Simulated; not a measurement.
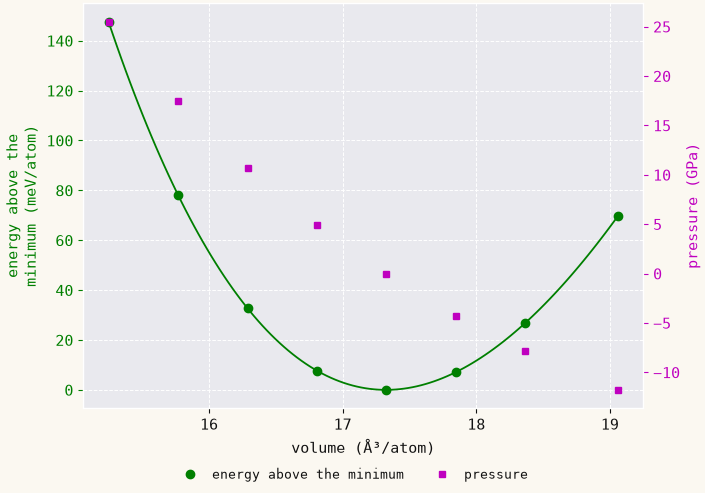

The picture above shows the energy above the minimum and pressure against volume for ScPt, space group Pm-3m (No. 221).

Cell as given: a = 3.260 Å, b = 3.260 Å, c = 3.260 Å, α = 90.00°, β = 90.00°, γ = 90.00°; 2 atoms.

How it was computed, with an electronic-structure code: third-order Birch-Murnaghan fit to density functional energies at scaled volumes of the given relaxed cell, shape and atoms relaxed at each volume (as far as symmetry leaves them free); energies count from the fitted minimum; plane waves with PAW datasets, Γ-centred k mesh. Level: PBEsol, no spin polarisation.

wave cutoff 420 eV; k mesh 14×14×14; occupations Gaussian; smearing width 0.1 eV.

Give the values behind the plot as a table.

| volume (Å³/atom) | energy above the minimum (meV/atom) | pressure (GPa) |
| --- | --- | --- |
| 15.248 | 147.5 | 25.48 |
| 15.768 | 78.2 | 17.49 |
| 16.288 | 32.7 | 10.69 |
| 16.807 | 7.7 | 4.90 |
| 17.327 | 0.0 | −0.04 |
| 17.847 | 7.1 | −4.25 |
| 18.367 | 26.9 | −7.83 |
| 19.060 | 69.7 | −11.78 |

Wall-clock times with 2 atoms in the input, where recorded: PBEsol single point (7 runs), 3.5 to 5.2 s each on one thread of Arm Neoverse V1; PBEsol cell relaxation, 16 s on one thread of Arm Neoverse V2. This isn't a like-for-like benchmark. The hosts were shared, so the times are rough. The program was a development build.
